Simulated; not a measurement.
## Run report: Pt$_{12}$S, geometry relaxation (part 1 of 3)

The run: geometry relaxation of Pt$_{12}$S (slab, 13 atoms in the cell). Method and program: DFT PBE+D3(BJ), scalar-relativistic, plane waves, PAW, no spin polarisation.

The structure derives from an entry of the Crystallography Open Database. The input holds or restrains some coordinates. Figures and captions count atoms from 1; the log counts them from 0 in places.

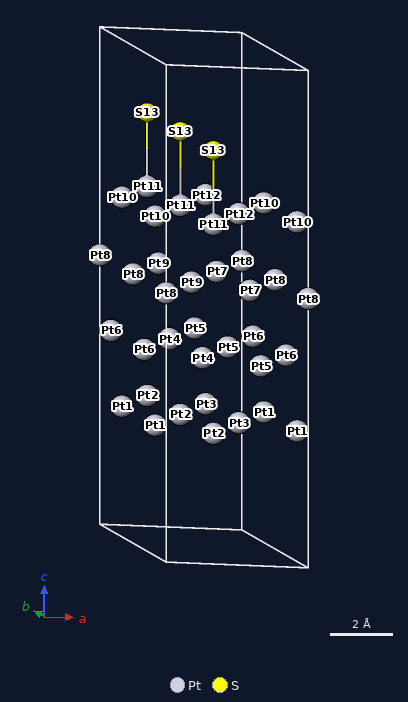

**Figure 1.** The input geometry (ball-and-stick view of the 1 × 2 repeat of the cell, with the vacuum cut short, seen slightly off an axis; atoms are numbered from 1 in the order of the input). An atom can appear more than once, as a periodic image.

Summary:

| quantity | value |
| --- | --- |
| outcome | converged under the restraints of the input |
| electrons treated | 222 |
| free energy | −151181.6754 eV |
| work function, top face | 5.80 eV |
| work function, bottom face | 5.68 eV |
| Fermi energy | 4.847 eV |
| gap on the k-point mesh | none (metallic) |
| final volume | 517.36 Å³ |
| work function (upper face) | 5.80 eV |
| largest force (length of the vector) at the end, held atoms and coordinates included | 0.303 eV/Å |
| hardware | 4 threads of Intel Xeon (Sapphire Rapids), 64 GiB of memory available, shared host |
| wall time | 59 s (CPU time 3.8 min) |
| peak memory | 1.7 GiB |

The program warns: the exchange-correlation potential is rough where the density is thin. Spin–orbit coupling is left out, which matters for Pt.

Input file:
```yaml
crystal:
  lattice:
    - [4.8115405478, 0.0, 0.0]
    - [-2.4057702739, 4.1669163458, 0.0]
    - [0.0, 0.0, 25.8045458987]
  atoms:
    - { symbol: Pt, position: [0.0, 0.3333333333, 0.329399325] }
    - { symbol: Pt, position: [0.3333333333, 0.0, 0.329399325] }
    - { symbol: Pt, position: [0.6666666667, 0.6666666667, 0.329399325] }
    - { symbol: Pt, position: [0.3333333333, 0.3333333333, 0.4172978671] }
    - { symbol: Pt, position: [0.6666666667, 0.0, 0.4172978671] }
    - { symbol: Pt, position: [0.0, 0.6666666667, 0.4172978671] }
    - { symbol: Pt, position: [0.6666666667, 0.3333333333, 0.5048849539] }
    - { symbol: Pt, position: [0.0, 0.0, 0.5048849539] }
    - { symbol: Pt, position: [0.3333333333, 0.6666666667, 0.5048849539] }
    - { symbol: Pt, position: [0.0, 0.3333333333, 0.5940586654] }
    - { symbol: Pt, position: [0.3333333333, 0.0, 0.5940586654] }
    - { symbol: Pt, position: [0.6666666667, 0.6666666667, 0.5940586654] }
    - { symbol: S, position: [0.3333333333, 0.0, 0.6878405909] }
basis:
  ecutwfc: 420
kpoints:
  mp_grid: { grid: [6, 6, 1] }
hamiltonian:
  xc: pbe
  dispersion: d3bj
scf:
  occupations: { method: gaussian, width: 0.1 }
output:
  forces: true
  eigenvalues: true
  write_density: true
  write_potential: true
  elf: true
  volumetric_format: npy
relax:
  adjacent_minimum: "off"
  f_tol: 0.03
  max_steps: 70
  constraints: [{ sites: [0, 1, 2, 3, 4, 5] }]
efield:
  axis: 3
  dipole_correction: true
```

Launch command:
```bash
dft run input.yaml --threads 4 --pin off --max-ram 10240MiB --backend cpu --events-out ev --progress --plain --runs-dir out
```

The program's output:
```
Engine: dft, x86_64-unknown-linux-gnu
Pseudopotentials: kind: paw
Pseudopotential: Pt, paw, valence charge 18, recommended cutoff 420 eV (normal), Pt.paw
Pseudopotential: S, paw, valence charge 6, recommended cutoff 420 eV (normal), S.paw
Functional definition: PBE
  parameter kappa = 0.804
  parameter beta = 0.06672455060314922
  exchange = pbe_x(kappa = kappa, mu = beta*pi^2/3)
  correlation = pbe_c(beta = beta)
Crystal: 13 atoms, lattice volume = 517.363 Å³
Basis set: ecut = 420 eV, 9963 PW (Γ), exchange–correlation on 72×72×360 points (8 copies of the dense FFT grid, shifted against one another)
Bands: 134, of which v1, the nominal top of the filled ones, is band 111 counted from 1 (110 counted from 0)
Symmetry: 6 space group operations
Space group: P31m (ITA 157), of the structure as read, at distance tolerance 8.0e-5 Å
k-points: 7 of 36 (time reversal used)
Non-local potential: Pt, projectors of the file, l = 0: 3, l = 1: 2, l = 2: 2, l = 3: 1
Non-local potential: S, projectors of the file, l = 0: 2, l = 1: 2, l = 2: 2
PAW form: soft (Blöchl's): semilocal exchange-correlation on the pseudo side does not see the compensation charge
PAW one-centre angular grid: Pt, 590 points (default); XC on 64 Gauss nodes
PAW one-centre angular grid: S, 110 points (default); XC on 64 Gauss nodes
Initial density: superposition of atomic densities (neutral atoms: chi_scale 0, normalization atom), corrected by the library's trained network
Initial wavefunctions: pseudopotential atomic-orbital guess
Functional: x = pbe(κ = 0.804, μ = 0.2195149727645171), c = pbe(β = 0.06672455060314922)
SCF iter   1: F=—  HF=-151181.271777 eV  |F-HF|=—  |Δ(HF+E_count)|=         —  Δρ=7.58e-3  dr2=3.35e0  ethr=1.77e-3  p=-0.111 e·Å  D=-3.87e-2 V/Å  ΔV_dip=1.00 eV  dr2_dipole=1.50e0  V_vac-E_F(+/−)=6.19/5.19 eV  ⟨swp⟩=7.4  Hψ=4059  notcnv=0  defer=36
efield: sawtooth ramp at fractional position 0.9586 (placed from the atoms, in the widest stretch of the axis that holds none; the zero of the levels goes with the place), width 0.1000; the density the first Hamiltonian is built on has a dipole p = -0.111 e·Å; the dipole correction subtracts the counter field D = -3.87e-2 V/Å, which shifts the + side's vacuum level by +1.00 eV against the − side's; the planar-averaged density in the ramp window peaks in size at 1.9e-5 e/Å³
preconditioner: auto → LDOS  [metal: Δε(μ)=0.008 eV  Ē_g=7.462 eV  σ=0.100 eV  W_gap=0.04  n_scr=108 (ndim 8)  ℏωp=18.3 eV  f_vac=0.555  D(μ)=32.58/eV (n_scr^D=356)  β→1.0]
SCF iter   2: F=—  HF=-151181.254516 eV  |F-HF|=—  |Δ(HF+E_count)|=   1.73e-2  Δρ=3.83e-3  dr2=3.92e-1  ethr=1.51e-3  p=-0.061 e·Å  D=-2.12e-2 V/Å  ΔV_dip=0.55 eV  dr2_dipole=1.02e-1  V_vac-E_F(+/−)=6.19/5.65 eV  ⟨swp⟩=1.0  Hψ=1085  notcnv=0  defer=66
SCF iter   3: F=—  HF=-151181.252445 eV  |F-HF|=—  |Δ(HF+E_count)|=   2.07e-3  Δρ=2.31e-3  dr2=1.80e-1  ethr=1.77e-4  p=-0.067 e·Å  D=-2.36e-2 V/Å  ΔV_dip=0.61 eV  dr2_dipole=6.67e-3  V_vac-E_F(+/−)=6.20/5.59 eV  ⟨swp⟩=2.0  Hψ=1227  notcnv=0  defer=71
SCF iter   4: F=—  HF=-151181.242158 eV  |F-HF|=—  |Δ(HF+E_count)|=   1.03e-2  Δρ=1.03e-3  dr2=3.22e-2  ethr=8.10e-5  p=-0.058 e·Å  D=-2.01e-2 V/Å  ΔV_dip=0.52 eV  dr2_dipole=9.90e-6  V_vac-E_F(+/−)=6.20/5.68 eV  ⟨swp⟩=2.0  Hψ=1231  notcnv=0  defer=71
SCF iter   5: F=—  HF=-151181.241154 eV  |F-HF|=—  |Δ(HF+E_count)|=   1.00e-3  Δρ=6.03e-4  dr2=1.05e-2  ethr=1.45e-5  p=-0.059 e·Å  D=-2.07e-2 V/Å  ΔV_dip=0.53 eV  dr2_dipole=3.22e-4  V_vac-E_F(+/−)=6.20/5.67 eV  ⟨swp⟩=2.1  Hψ=1187  notcnv=0  defer=71
SCF iter   6: F=—  HF=-151181.240371 eV  |F-HF|=—  |Δ(HF+E_count)|=   7.83e-4  Δρ=2.56e-4  dr2=2.01e-3  ethr=4.72e-6  p=-0.060 e·Å  D=-2.09e-2 V/Å  ΔV_dip=0.54 eV  dr2_dipole=1.44e-4  V_vac-E_F(+/−)=6.21/5.67 eV  ⟨swp⟩=1.3  Hψ=948  notcnv=0  defer=69
SCF iter   7: F=—  HF=-151181.240338 eV  |F-HF|=—  |Δ(HF+E_count)|=   3.35e-5  Δρ=1.11e-4  dr2=1.56e-4  ethr=9.04e-7  p=-0.060 e·Å  D=-2.09e-2 V/Å  ΔV_dip=0.54 eV  dr2_dipole=1.88e-5  V_vac-E_F(+/−)=6.21/5.67 eV  ⟨swp⟩=2.0  Hψ=1049  notcnv=0  defer=69
SCF iter   8: F=—  HF=-151181.240340 eV  |F-HF|=—  |Δ(HF+E_count)|=   2.76e-6  Δρ=5.42e-5  dr2=4.57e-5  ethr=7.04e-8  p=-0.060 e·Å  D=-2.08e-2 V/Å  ΔV_dip=0.54 eV  dr2_dipole=5.53e-7  V_vac-E_F(+/−)=6.21/5.67 eV  ⟨swp⟩=2.0  Hψ=1297  notcnv=0  defer=69
SCF iter   9: F=-151181.240329 eV  HF=-151181.240342 eV  |F-HF|=1.26e-5  |Δ(HF+E_count)|=   1.47e-6  Δρ=3.42e-5  dr2=1.65e-5  ethr=1.01e-8  p=-0.060 e·Å  D=-2.08e-2 V/Å  ΔV_dip=0.54 eV  dr2_dipole=1.45e-8  V_vac-E_F(+/−)=6.21/5.67 eV  ⟨swp⟩=23.1  Hψ=9680  notcnv=0
SCF 1 converged in 9 iterations: F = -151181.240329 eV  dr2 = 1.65e-5
  greatest PAW one-centre occupation: 1.000 electrons in one spin orbital (limit 2), on the Pt atom at site 10 (counted from 0), in its partial waves of l = 0
relax step   1: F+E_penalty+E_count = -151181.24032936 eV  Δ(F+E_penalty+E_count) = +0.000e0 eV  max|allowed force component| = 2.657e0 eV/Å  Δτ_max = 0.0000 Å  (9 SCF iters, dr2 threshold 2.25e-5 eV, accepted)
Initial density: handed on by an earlier stage of this run
Initial wavefunctions: those handed on with the density
SCF iter   1: F=—  HF=-151181.789001 eV  |F-HF|=—  |Δ(HF+E_count)|=         —  Δρ=1.41e-2  dr2=1.27e1  ethr=3.10e-3  p=-0.060 e·Å  D=-2.08e-2 V/Å  ΔV_dip=0.54 eV  dr2_dipole=5.76e0  V_vac-E_F(+/−)=6.16/5.63 eV  ⟨swp⟩=3.9  Hψ=1888  notcnv=0  defer=81
efield: sawtooth ramp at fractional position 0.9586 (handed on by an earlier solve), width 0.1000; the density the first Hamiltonian is built on has a dipole p = -0.060 e·Å; the dipole correction subtracts the counter field D = -2.08e-2 V/Å, which shifts the + side's vacuum level by +0.54 eV against the − side's; the planar-averaged density in the ramp window peaks in size at 3.2e-6 e/Å³
preconditioner: auto → LDOS  [metal: Δε(μ)=0.050 eV  Ē_g=7.517 eV  σ=0.100 eV  W_gap=0.26  n_scr=108 (ndim 8)  ℏωp=18.3 eV  f_vac=0.558  D(μ)=26.62/eV (n_scr^D=246)  β→1.0]
SCF iter   2: F=—  HF=-151181.666492 eV  |F-HF|=—  |Δ(HF+E_count)|=   1.23e-1  Δρ=3.89e-3  dr2=3.37e-1  ethr=3.10e-3  p=-0.032 e·Å  D=-1.11e-2 V/Å  ΔV_dip=0.29 eV  dr2_dipole=9.03e-2  V_vac-E_F(+/−)=5.94/5.66 eV  ⟨swp⟩=1.1  Hψ=1086  notcnv=0  defer=82
SCF iter   3: F=—  HF=-151181.662872 eV  |F-HF|=—  |Δ(HF+E_count)|=   3.62e-3  Δρ=2.70e-3  dr2=8.61e-2  ethr=1.52e-4  p=-0.029 e·Å  D=-1.01e-2 V/Å  ΔV_dip=0.26 eV  dr2_dipole=7.86e-4  V_vac-E_F(+/−)=5.94/5.68 eV  ⟨swp⟩=2.7  Hψ=1633  notcnv=0  defer=82
SCF iter   4: F=—  HF=-151181.650076 eV  |F-HF|=—  |Δ(HF+E_count)|=   1.28e-2  Δρ=9.67e-4  dr2=3.46e-2  ethr=3.88e-5  p=-0.026 e·Å  D=-9.25e-3 V/Å  ΔV_dip=0.24 eV  dr2_dipole=1.18e-4  V_vac-E_F(+/−)=5.91/5.67 eV  ⟨swp⟩=2.0  Hψ=1575  notcnv=0  defer=82
SCF iter   5: F=—  HF=-151181.648452 eV  |F-HF|=—  |Δ(HF+E_count)|=   1.62e-3  Δρ=6.85e-4  dr2=1.19e-2  ethr=1.56e-5  p=-0.026 e·Å  D=-9.00e-3 V/Å  ΔV_dip=0.23 eV  dr2_dipole=4.28e-5  V_vac-E_F(+/−)=5.90/5.67 eV  ⟨swp⟩=2.0  Hψ=1292  notcnv=0  defer=82
SCF iter   6: F=—  HF=-151181.648013 eV  |F-HF|=—  |Δ(HF+E_count)|=   4.39e-4  Δρ=4.03e-4  dr2=3.42e-3  ethr=5.37e-6  p=-0.025 e·Å  D=-8.60e-3 V/Å  ΔV_dip=0.22 eV  dr2_dipole=8.74e-6  V_vac-E_F(+/−)=5.89/5.67 eV  ⟨swp⟩=1.1  Hψ=871  notcnv=0  defer=82
SCF iter   7: F=—  HF=-151181.647852 eV  |F-HF|=—  |Δ(HF+E_count)|=   1.61e-4  Δρ=2.46e-4  dr2=7.88e-4  ethr=1.54e-6  p=-0.024 e·Å  D=-8.36e-3 V/Å  ΔV_dip=0.22 eV  dr2_dipole=1.54e-5  V_vac-E_F(+/−)=5.89/5.67 eV  ⟨swp⟩=1.1  Hψ=921  notcnv=0  defer=82
SCF iter   8: F=—  HF=-151181.647897 eV  |F-HF|=—  |Δ(HF+E_count)|=   4.52e-5  Δρ=1.40e-4  dr2=2.51e-4  ethr=3.55e-7  p=-0.023 e·Å  D=-8.19e-3 V/Å  ΔV_dip=0.21 eV  dr2_dipole=2.96e-5  V_vac-E_F(+/−)=5.88/5.67 eV  ⟨swp⟩=2.0  Hψ=1248  notcnv=0  defer=82
SCF iter   9: F=-151181.647859 eV  HF=-151181.647902 eV  |F-HF|=4.35e-5  |Δ(HF+E_count)|=   5.30e-6  Δρ=7.11e-5  dr2=5.20e-5  ethr=4.50e-8  p=-0.023 e·Å  D=-8.21e-3 V/Å  ΔV_dip=0.21 eV  dr2_dipole=1.29e-6  V_vac-E_F(+/−)=5.88/5.67 eV  ⟨swp⟩=21.3  Hψ=10330  notcnv=0
SCF 2 converged in 9 iterations: F = -151181.647859 eV  dr2 = 5.20e-5
relax step   2: F+E_penalty+E_count = -151181.64785896 eV  Δ(F+E_penalty+E_count) = -4.075e-1 eV  max|allowed force component| = 5.102e-1 eV/Å  Δτ_max = 0.1913 Å  (9 SCF iters, dr2 threshold 1.00e-4 eV, accepted)
iter 1 solved again at ethr=4.81e-4 eV; its pass at ethr=3.10e-3 eV (dr2=1.07e0 eV) is discarded
SCF iter   1: F=—  HF=-151181.696599 eV  |F-HF|=—  |Δ(HF+E_count)|=         —  Δρ=8.88e-3  dr2=9.40e-1  ethr=4.81e-4  p=-0.023 e·Å  D=-8.21e-3 V/Å  ΔV_dip=0.21 eV  dr2_dipole=4.22e-1  V_vac-E_F(+/−)=5.85/5.64 eV  ⟨swp⟩=2.0  Hψ=3314  notcnv=0  defer=78
efield: sawtooth ramp at fractional position 0.9586 (handed on by an earlier solve), width 0.1000; the density the first Hamiltonian is built on has a dipole p = -0.023 e·Å; the dipole correction subtracts the counter field D = -8.21e-3 V/Å, which shifts the + side's vacuum level by +0.21 eV against the − side's; the planar-averaged density in the ramp window peaks in size at 2.6e-6 e/Å³
preconditioner: auto → LDOS  [metal: Δε(μ)=0.012 eV  Ē_g=7.578 eV  σ=0.100 eV  W_gap=0.07  n_scr=108 (ndim 8)  ℏωp=18.3 eV  f_vac=0.563  D(μ)=28.08/eV (n_scr^D=294)  β→1.0]
SCF iter   2: F=—  HF=-151181.679617 eV  |F-HF|=—  |Δ(HF+E_count)|=   1.70e-2  Δρ=2.57e-3  dr2=2.05e-1  ethr=4.23e-4  p=-0.015 e·Å  D=-5.29e-3 V/Å  ΔV_dip=0.14 eV  dr2_dipole=7.78e-2  V_vac-E_F(+/−)=5.79/5.66 eV  ⟨swp⟩=2.0  Hψ=1581  notcnv=0  defer=78
SCF iter   3: F=—  HF=-151181.678979 eV  |F-HF|=—  |Δ(HF+E_count)|=   6.38e-4  Δρ=2.35e-3  dr2=4.97e-2  ethr=9.26e-5  p=-0.015 e·Å  D=-5.33e-3 V/Å  ΔV_dip=0.14 eV  dr2_dipole=1.85e-4  V_vac-E_F(+/−)=5.80/5.66 eV  ⟨swp⟩=2.3  Hψ=1638  notcnv=0  defer=78
SCF iter   4: F=—  HF=-151181.664778 eV  |F-HF|=—  |Δ(HF+E_count)|=   1.42e-2  Δρ=5.39e-4  dr2=6.70e-3  ethr=2.24e-5  p=-0.013 e·Å  D=-4.52e-3 V/Å  ΔV_dip=0.12 eV  dr2_dipole=1.56e-3  V_vac-E_F(+/−)=5.78/5.67 eV  ⟨swp⟩=3.0  Hψ=1894  notcnv=0  defer=78
SCF iter   5: F=—  HF=-151181.663741 eV  |F-HF|=—  |Δ(HF+E_count)|=   1.04e-3  Δρ=2.99e-4  dr2=1.30e-3  ethr=3.02e-6  p=-0.012 e·Å  D=-4.34e-3 V/Å  ΔV_dip=0.11 eV  dr2_dipole=3.06e-4  V_vac-E_F(+/−)=5.78/5.67 eV  ⟨swp⟩=2.1  Hψ=1278  notcnv=0  defer=81
SCF iter   6: F=—  HF=-151181.663678 eV  |F-HF|=—  |Δ(HF+E_count)|=   6.33e-5  Δρ=1.79e-4  dr2=4.43e-4  ethr=5.87e-7  p=-0.012 e·Å  D=-4.17e-3 V/Å  ΔV_dip=0.11 eV  dr2_dipole=9.03e-6  V_vac-E_F(+/−)=5.77/5.67 eV  ⟨swp⟩=1.1  Hψ=862  notcnv=0  defer=81
SCF iter   7: F=—  HF=-151181.663663 eV  |F-HF|=—  |Δ(HF+E_count)|=   1.44e-5  Δρ=1.04e-4  dr2=1.67e-4  ethr=1.99e-7  p=-0.012 e·Å  D=-4.06e-3 V/Å  ΔV_dip=0.10 eV  dr2_dipole=4.79e-8  V_vac-E_F(+/−)=5.77/5.67 eV  ⟨swp⟩=1.3  Hψ=955  notcnv=0  defer=81
SCF iter   8: F=—  HF=-151181.663670 eV  |F-HF|=—  |Δ(HF+E_count)|=   6.77e-6  Δρ=4.35e-5  dr2=2.02e-5  ethr=7.54e-8  p=-0.011 e·Å  D=-3.96e-3 V/Å  ΔV_dip=0.10 eV  dr2_dipole=9.74e-8  V_vac-E_F(+/−)=5.77/5.67 eV  ⟨swp⟩=2.0  Hψ=1036  notcnv=0  defer=81
SCF iter   9: F=-151181.663679 eV  HF=-151181.663679 eV  |F-HF|=1.52e-7  |Δ(HF+E_count)|=   8.96e-6  Δρ=1.64e-5  dr2=3.08e-6  ethr=7.33e-9  p=-0.011 e·Å  D=-3.96e-3 V/Å  ΔV_dip=0.10 eV  dr2_dipole=2.06e-8  V_vac-E_F(+/−)=5.77/5.67 eV  ⟨swp⟩=22.6  Hψ=9462  notcnv=0
SCF 3 converged in 9 iterations: F = -151181.663679 eV  dr2 = 3.08e-6
relax step   3: F+E_penalty+E_count = -151181.66367923 eV  Δ(F+E_penalty+E_count) = -1.582e-2 eV  max|allowed force component| = 2.699e-1 eV/Å  Δτ_max = 0.1804 Å  (9 SCF iters, dr2 threshold 1.63e-5 eV, accepted)
```
